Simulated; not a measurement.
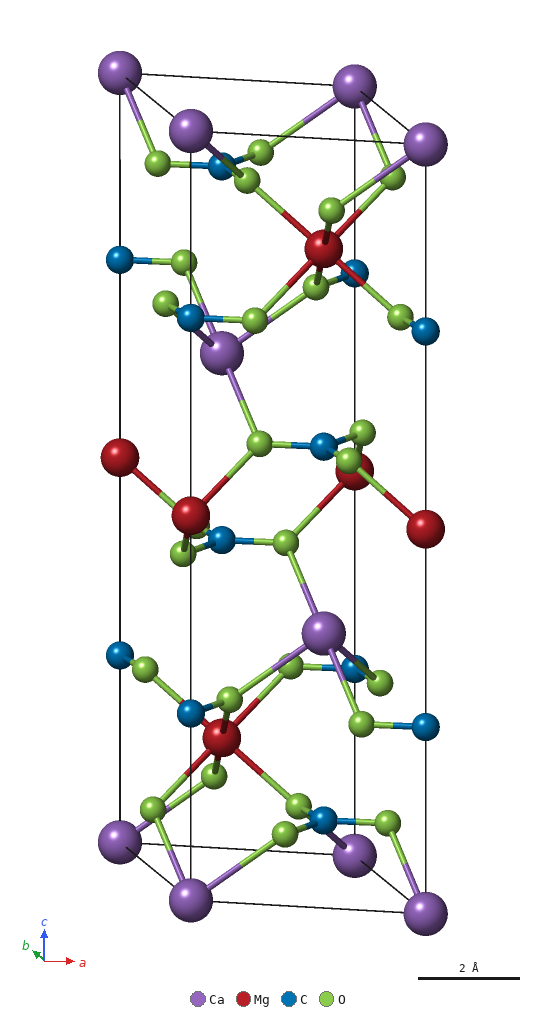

An orthographic ball-and-stick view of the structure, slightly off an axis. Thin lines show the conventional unit cell, with boundary atoms drawn in all their periodic places.

Edges and angles: a = 4.81 Å, b = 4.81 Å, c = 15.89 Å, α = 90.00°, β = 90.00°, γ = 120.00°.

The composition is CaMgC₂O₆.

Q: Give the crystal system and centring.

A: Rhombohedral (trigonal R) lattice; the crystal system is trigonal.

Q: How many neighbours does Mg have, and of what kind?

A: Six O in an octahedral arrangement at about 2.1 Å.

Q: Describe the bonded network.

A: With all bonds counted the structure is a three-dimensional framework. Leaving out the bonds to Ca, what remains is MgC2O6 layers parallel to (001).

The initial geometry was a structure as deposited in the Crystallography Open Database. Earlier steps of the study may have refined or changed the cell and positions. A calculation with the program used it as input.

Cost: the PBEsol single point behind this (10 atoms in its input) needed 6.4 s of wall time on 2 threads of Arm Neoverse V2, with a peak memory of 0.46 GiB. The host was shared, so the time is rough. The program was a development build.
